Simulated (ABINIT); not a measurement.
**Positron calculation of PtSe₂ (part 1 of 2)**

PtSe₂ (P-3m1, 3 atoms in the cell), computed with Kohn-Sham DFT of a periodic cell, LDA, JTH PAW LDA v2.0, no spin polarisation (ABINIT 10.8.3).

The structure derives from an entry of the Crystallography Open Database.

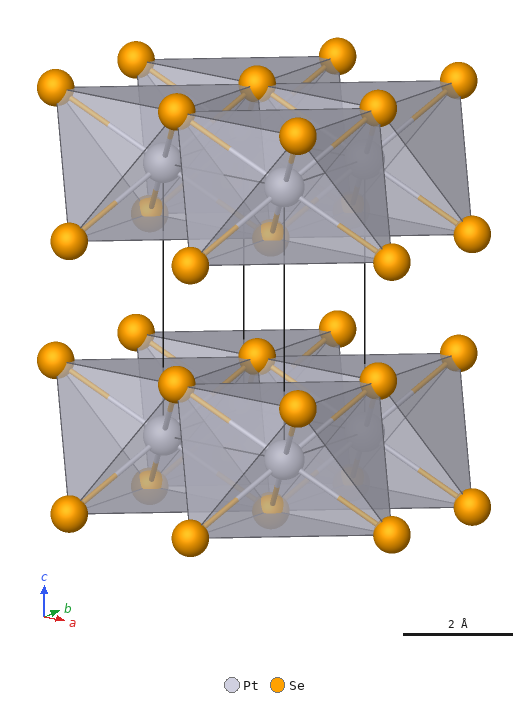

Fig. 1: The structure as given in the input (polyhedral view of the cell of the calculation, seen slightly off an axis; polyhedra are completed across the faces of the cell).

## Key numbers

- outcome: converged
- space group (tolerance 0.01 Å): P-3m1 (164)
- electrons treated: 22
- free energy: −1267.5128 eV
- positron lifetime (one of the program's estimates): 221.1 ps
- Fermi energy: 3.586 eV
- gap on the k-point mesh: none (metallic)
- pressure: −0.03 GPa
- largest force (length of the vector): 0.265 eV/Å
- hardware: 1 thread of Arm Neoverse V2, 24 GiB of memory available, shared host

## Remarks

Points of doubt noted for this run: PAW basis incomplete for positron. Spin–orbit coupling is left out, which matters for Pt.

## Input file
```
# Datasets
ndtset 2

# Pseudopotentials
pp_dirpath "./"
pseudos "Pt.LDA_PW-JTH.xml, Se.LDA_PW-JTH.xml"

# Structure
acell 3*1.0
rprim
     7.0373400881     0.0000000000     0.0000000000
    -3.5186700441     6.0945152914     0.0000000000
     0.0000000000     0.0000000000     9.5657936429
ntypat 2
znucl 78 34
natom 3
typat 1 2 2
xred
            0.0            0.0            0.0
            2/3            1/3            3/4
            1/3            2/3            1/4

# Plane-wave basis
ecut 15.0
pawecutdg 30.0

# Exchange and correlation
ixc 7

# SCF cycle
nstep 80

# Output
iomode 3
prteig 0
prtebands 0
prtwf 0

# Dataset 1: electrons
kptopt1 1
ngkpt1 6 6 4
nshiftk1 1
shiftk1 0.0 0.0 0.0
nband1 15
occopt1 3
tsmear1 0.05 eV
tolvrs1 1.0e-10
prtden1 1

# Dataset 2: positron in the electrons' density
positron2 1
ixcpositron2 31
getden2 1
kptopt2 0
nkpt2 1
kpt2 0.0 0.0 0.0
nband2 1
occopt2 2
occ2 1.0
posocc2 1.0
toldfe2 1.0e-9
optforces2 0
optstress2 0
prtden2 0
```

Run as:
```bash
abinit run.abi > log 2>&1
```

## Log
```
.Version 10.8.3 of ABINIT
 DATASET    1 : space group P-3 m 1 (#164); Bravais hP (primitive hexag.)
================================================================================
 Values of the parameters that define the memory need for DATASET  1.
     intxc =       0    ionmov =       0      iscf =      17    lmnmax =      18
     lnmax =       6     mgfft =      36  mpssoang =       3    mqgrid =    3001
     natom =       3  nloc_mem =       2    nspden =       1   nspinor =       1
    nsppol =       1      nsym =      12    n1xccc =       1    ntypat =       2
    occopt =       3   xclevel =       1
       mpw =        1152          nfft =       26244          nkpt =          24
 PAW method is used; the additional fine FFT grid is defined by:
   mgfftf=        48    nfftf =     62208
================================================================================
================================================================================

 DATASET    2 : space group P-3 m 1 (#164); Bravais hP (primitive hexag.)
================================================================================
 Values of the parameters that define the memory need for DATASET  2.
     intxc =       0    ionmov =       0      iscf =      17    lmnmax =      18
     lnmax =       6     mgfft =      36  mpssoang =       3    mqgrid =    3001
     natom =       3  nloc_mem =       2    nspden =       1   nspinor =       1
    nsppol =       1      nsym =      12    n1xccc =       1    ntypat =       2
    occopt =       2   xclevel =       1
       mpw =         567          nfft =       26244          nkpt =           1
 PAW method is used; the additional fine FFT grid is defined by:
   mgfftf=        48    nfftf =     62208
================================================================================
================================================================================

--------------------------------------------------------------------------------
------------- Echo of variables that govern the present computation ------------
--------------------------------------------------------------------------------
 -outvars: echo values of preprocessed input variables --------
            acell      1.0000000000E+00  1.0000000000E+00  1.0000000000E+00 Bohr
              amu      1.95080000E+02  7.89600000E+01
             ecut      1.50000000E+01 Hartree
           getden1          0
           getden2          1
              ixc           7
      ixcpositron1          1
      ixcpositron2         31
           jdtset        1    2
           kptopt1          1
           kptopt2          0
         kptrlatt        6    0    0      0    6    0      0    0    4
          kptrlen1     3.82631746E+01
          kptrlen2     3.00000000E+01
            natom           3
            nband1         15
            nband2          1
           ndtset           2
            ngfft          27      27      36
          ngfftdg          36      36      48
             nkpt1         24
             nkpt2          1
            nstep          80
             nsym          12
           ntypat           2
           occopt1          3
           occopt2          2
        optforces1          2
        optforces2          0
        optstress1          1
        optstress2          0
        pawecutdg      3.00000000E+01 Hartree
         positron1          0
         positron2          1
           prtden1          1
           prtden2          0
        prtebands           0
           prteig           0
            prtwf           0
            rprim      7.0373400881E+00  0.0000000000E+00  0.0000000000E+00
                      -3.5186700441E+00  6.0945152914E+00  0.0000000000E+00
                       0.0000000000E+00  0.0000000000E+00  9.5657936429E+00
           shiftk1     0.00000000E+00  0.00000000E+00  0.00000000E+00
           shiftk2     5.00000000E-01  5.00000000E-01  5.00000000E-01
          spgroup         164
           toldfe1     0.00000000E+00 Hartree
           toldfe2     1.00000000E-09 Hartree
           tolvrs1     1.00000000E-10
           tolvrs2     0.00000000E+00
           tsmear1     1.83746611E-03 Hartree
           tsmear2     1.00000000E-02 Hartree
            typat      1  2  2
           useylm           1
           xangst      0.0000000000E+00  0.0000000000E+00  0.0000000000E+00
                       1.8619999987E+00  1.0750262005E+00  3.7964999974E+00
                      -1.7639439108E-11  2.1500524010E+00  1.2654999991E+00
            xcart      0.0000000000E+00  0.0000000000E+00  0.0000000000E+00
                       3.5186700440E+00  2.0315050971E+00  7.1743452322E+00
                      -3.3333708929E-11  4.0630101943E+00  2.3914484107E+00
             xred      0.0000000000E+00  0.0000000000E+00  0.0000000000E+00
                       6.6666666667E-01  3.3333333333E-01  7.5000000000E-01
                       3.3333333333E-01  6.6666666667E-01  2.5000000000E-01
            znucl       78.00000   34.00000

================================================================================

 chkinp: Checking input parameters for consistency, jdtset=   1.

 chkinp: Checking input parameters for consistency, jdtset=   2.

================================================================================
== DATASET  1 ==================================================================

--- !DatasetInfo
iteration_state: {dtset: 1, }
dimensions: {natom: 3, nkpt: 24, mband: 15, nsppol: 1, nspinor: 1, nspden: 1, mpw: 1152, }
cutoff_energies: {ecut:  15.0, pawecutdg:  30.0, }
electrons: {nelect:   2.20000000E+01, charge:   0.00000000E+00, occopt:   3.00000000E+00, tsmear:   1.83746611E-03, }
meta: {optdriver: 0, ionmov: 0, optcell: 0, iscf: 17, paral_kgb: 0, }
...

 Exchange-correlation functional for the present dataset will be:
  LDA: Perdew-Wang 92 LSD fit to Ceperley-Alder data - ixc=7
  J.P.Perdew and Y.Wang, PRB 45, 13244 (1992)

 Real(R)+Recip(G) space primitive vectors, cartesian coordinates (Bohr,Bohr^-1):
 R(1)=  7.0373401  0.0000000  0.0000000  G(1)=  0.1420991  0.0820410  0.0000000
 R(2)= -3.5186700  6.0945153  0.0000000  G(2)=  0.0000000  0.1640820  0.0000000
 R(3)=  0.0000000  0.0000000  9.5657936  G(3)=  0.0000000  0.0000000  0.1045392
 Unit cell volume ucvol=  4.1026901E+02 bohr^3
 Angles (23,13,12)=  9.00000000E+01  9.00000000E+01  1.20000000E+02 degrees

 Coarse grid specifications (used for wave-functions):

 getcut: wavevector=  0.0000  0.0000  0.0000  ngfft=  27  27  36
         ecut(hartree)=     15.000   => boxcut(ratio)=   2.12120

 Fine grid specifications (used for densities):

 getcut: wavevector=  0.0000  0.0000  0.0000  ngfft=  36  36  48
         ecut(hartree)=     30.000   => boxcut(ratio)=   2.03514

--- Pseudopotential description ------------------------------------------------
- pspini: atom type   1  psp file is ./Pt.LDA_PW-JTH.xml
 Pseudopotential format is: paw10
 basis_size (lnmax)=  6 (lmn_size= 18), orbitals=   0   0   1   1   2   2
 Spheres core radius: rc_sph= 2.51621648
 Shapefunction is SIN type: shapef(r)=[sin(pi*r/rshp)/(pi*r/rshp)]**2
 Radius for shape functions =  2.25451594
 Compensation charge density is not taken into account in XC energy/potential

- pspini: atom type   2  psp file is ./Se.LDA_PW-JTH.xml
 Pseudopotential format is: paw10
 basis_size (lnmax)=  4 (lmn_size=  8), orbitals=   0   0   1   1
 Spheres core radius: rc_sph= 2.21132333
 Shapefunction is BESSEL type: shapef(r,l)=aa(1,l)*jl(q(1,l)*r)+aa(2,l)*jl(q(2,l)*r)
 Radius for shape functions =  2.00656599
 Compensation charge density is not taken into account in XC energy/potential

   2.02733377E+03                                ecore*ucvol(ha*bohr**3)
--------------------------------------------------------------------------------

================================================================================

--- !BeginCycle
iteration_state: {dtset: 1, }
solver: {iscf: 17, nstep: 80, nline: 4, wfoptalg: 10, }
tolerances: {tolvrs: 1.00E-10, }
...

     iter   Etot(hartree)      deltaE(h)  residm     nres2
 ETOT  1  -46.508547765054    -4.651E+01 1.743E-01 9.698E+00
 ETOT  2  -46.677299207040    -1.688E-01 3.603E-02 1.153E+01
 ETOT  3  -46.565524010655     1.118E-01 4.949E-03 7.714E-01
 ETOT  4  -46.580054203575    -1.453E-02 1.933E-03 1.518E-01
 ETOT  5  -46.580284002591    -2.298E-04 1.075E-02 2.914E-02
 ETOT  6  -46.580325322540    -4.132E-05 1.449E-03 1.611E-02
 ETOT  7  -46.580237167578     8.815E-05 1.197E-03 6.146E-03
 ETOT  8  -46.580241721023    -4.553E-06 1.605E-04 1.658E-03
 ETOT  9  -46.580239537781     2.183E-06 1.634E-04 8.460E-04
 ETOT 10  -46.580237054893     2.483E-06 4.959E-05 2.243E-04
 ETOT 11  -46.580237350415    -2.955E-07 4.970E-05 6.158E-05
 ETOT 12  -46.580237113588     2.368E-07 1.504E-05 5.394E-06
 ETOT 13  -46.580237145261    -3.167E-08 1.509E-05 1.083E-07
 ETOT 14  -46.580237150951    -5.689E-09 4.590E-06 2.052E-08
 ETOT 15  -46.580237151144    -1.927E-10 4.606E-06 1.481E-08
 ETOT 16  -46.580237151381    -2.371E-10 1.411E-06 3.842E-08
 ETOT 17  -46.580237151257     1.240E-10 1.419E-06 2.150E-08
 ETOT 18  -46.580237151180     7.671E-11 4.357E-07 4.541E-09
 ETOT 19  -46.580237151170     9.763E-12 4.389E-07 1.099E-09
 ETOT 20  -46.580237151176    -5.365E-12 1.350E-07 1.326E-10
 ETOT 21  -46.580237151176    -6.892E-13 1.360E-07 2.580E-11

 At SCF step   21       nres2   =  2.58E-11 < tolvrs=  1.00E-10 =>converged.

 Cartesian components of stress tensor (hartree/bohr^3)
  sigma(1 1)= -1.35806191E-05  sigma(3 2)=  0.00000000E+00
  sigma(2 2)= -1.35806193E-05  sigma(3 1)=  0.00000000E+00
  sigma(3 3)=  3.01673141E-05  sigma(2 1)=  9.87030194E-14

--- !ResultsGS
iteration_state: {dtset: 1, }
comment   : Summary of ground state results
lattice_vectors:
- [  7.0373401,   0.0000000,   0.0000000, ]
- [ -3.5186700,   6.0945153,   0.0000000, ]
- [  0.0000000,   0.0000000,   9.5657936, ]
lattice_lengths: [   7.03734,    7.03734,    9.56579, ]
lattice_angles: [ 90.000,  90.000, 120.000, ] # degrees, (23, 13, 12)
lattice_volume:   4.1026901E+02
convergence: {deltae: -6.892E-13, res2:  2.580E-11, residm:  1.360E-07, diffor: null, }
etotal    :  -4.65802372E+01
entropy   :   0.00000000E+00
fermie    :   1.31782811E-01
cartesian_stress_tensor: # hartree/bohr^3
- [ -1.35806191E-05,   9.87030194E-14,   0.00000000E+00, ]
- [  9.87030194E-14,  -1.35806193E-05,   0.00000000E+00, ]
- [  0.00000000E+00,   0.00000000E+00,   3.01673141E-05, ]
pressure_GPa:  -2.9481E-02
xred      :
- [  0.0000E+00,   0.0000E+00,   0.0000E+00, Pt]
- [  6.6667E-01,   3.3333E-01,   7.5000E-01, Se]
- [  3.3333E-01,   6.6667E-01,   2.5000E-01, Se]
cartesian_forces: # hartree/bohr
- [ -0.00000000E+00,   5.89085999E-29,  -2.89120579E-19, ]
- [ -5.73933870E-29,   4.78632374E-29,  -5.14902496E-03, ]
- [  5.73933870E-29,  -1.06771837E-28,   5.14902496E-03, ]
force_length_stats: {min:   2.89120579E-19, max:   5.14902496E-03, mean:   3.43268331E-03, }
...

 Integrated electronic density in atomic spheres:
 ------------------------------------------------
 Atom  Sphere_radius  Integrated_density
    1        2.51622          8.75889065
    2        2.21132          3.90653803
    3        2.21132          3.90653803

================================================================================

 ----iterations are completed or convergence reached----

 Mean square residual over all n,k,spin=   50.398E-11; max=  13.599E-08
 reduced coordinates (array xred) for    3 atoms
       0.000000000000      0.000000000000      0.000000000000
       0.666666666667      0.333333333333      0.750000000000
       0.333333333333      0.666666666667      0.250000000000
 rms dE/dt=  2.3219E-02; max dE/dt=  4.9255E-02; dE/dt below (all hartree)
    1       0.000000000000      0.000000000000      0.000000000000
    2       0.000000000000     -0.000000000000      0.049254510241
    3      -0.000000000000      0.000000000000     -0.049254510241

 cartesian coordinates (angstrom) at end:
    1      0.00000000000000     0.00000000000000     0.00000000000000
    2      1.86199999872629     1.07502620050694     3.79649999744201
    3     -0.00000000001764     2.15005240101387     1.26549999914734

 cartesian forces (hartree/bohr) at end:
    1     -0.00000000000000     0.00000000000000    -0.00000000000000
    2     -0.00000000000000     0.00000000000000    -0.00514902496122
    3      0.00000000000000    -0.00000000000000     0.00514902496122
 frms,max,avg= 2.4272736E-03 5.1490250E-03   0.000E+00  0.000E+00  0.000E+00 h/b
```
